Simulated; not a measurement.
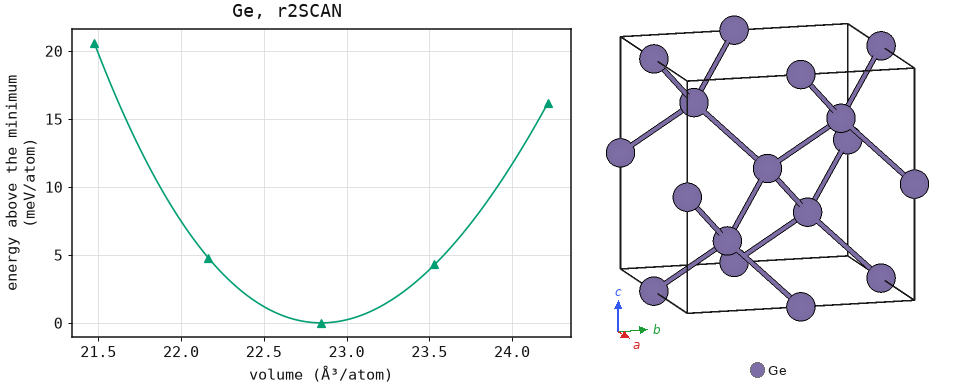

The plot gives the computed energy above the minimum against volume for Ge, space group Fd-3m (No. 227). The conventional cell is drawn beside the plot.

Structure:
```
CELL_PARAMETERS angstrom
0.00000 2.83750 2.83750
2.83750 0.00000 2.83750
2.83750 2.83750 0.00000
ATOMIC_POSITIONS crystal
Ge 0.00000 0.00000 0.00000
Ge 0.25000 0.25000 0.25000
```

Calculation: third-order Birch-Murnaghan fit to density functional energies at scaled volumes of the given relaxed cell, shape and atoms relaxed at each volume (as far as symmetry leaves them free); energies count from the fitted minimum; plane waves with PAW datasets, Γ-centred k mesh. Level: r2SCAN, no spin polarisation.

```
       setting     value
   wave cutoff    500 eV
        k mesh  12×12×12
   occupations  Gaussian
smearing width   0.02 eV
```

This calculation gives: equilibrium volume 22.85 Å³/atom and bulk modulus 70.8 GPa.

Now the level changes from r2SCAN to PBE. The second calculation uses wave cutoff 420.0 eV, k mesh 14×14×14 and smearing width 0.1 eV. How do these quantities change?

The equilibrium volume rises from 22.85 to 23.90 Å³/atom (+4.6 %) and the bulk modulus falls from 70.8 to 58.7 GPa (−17 %).

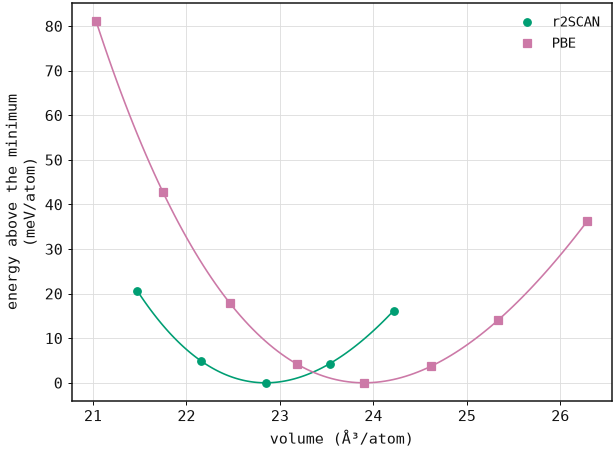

The two results together.

For r2SCAN, limits of the calculation: a crossing between the sampled k points may be missed; the gap is small or closes, and spin-orbit coupling could change it; narrow smearing for a metal.

For PBE, limits of the calculation: a crossing between the sampled k points may be missed; the gap is small or closes, and spin-orbit coupling could change it.

V0 and the bulk modulus come from third-order Birch–Murnaghan fits.

Wall times with 2 atoms in the input, where recorded: PBE single point (7 runs), 2.7 to 3.7 s each on one thread; PBE cell relaxation, 6.9 s on 2 threads; r2SCAN single point (4 runs), 8.8 to 13 s each on one thread; r2SCAN cell relaxation, 29 s on one thread. They ran on various AMD EPYC, Arm Neoverse and Intel Xeon processors. The times give a sense of scale, and aren't a controlled comparison. The hosts were shared with other jobs. The program was a development build.
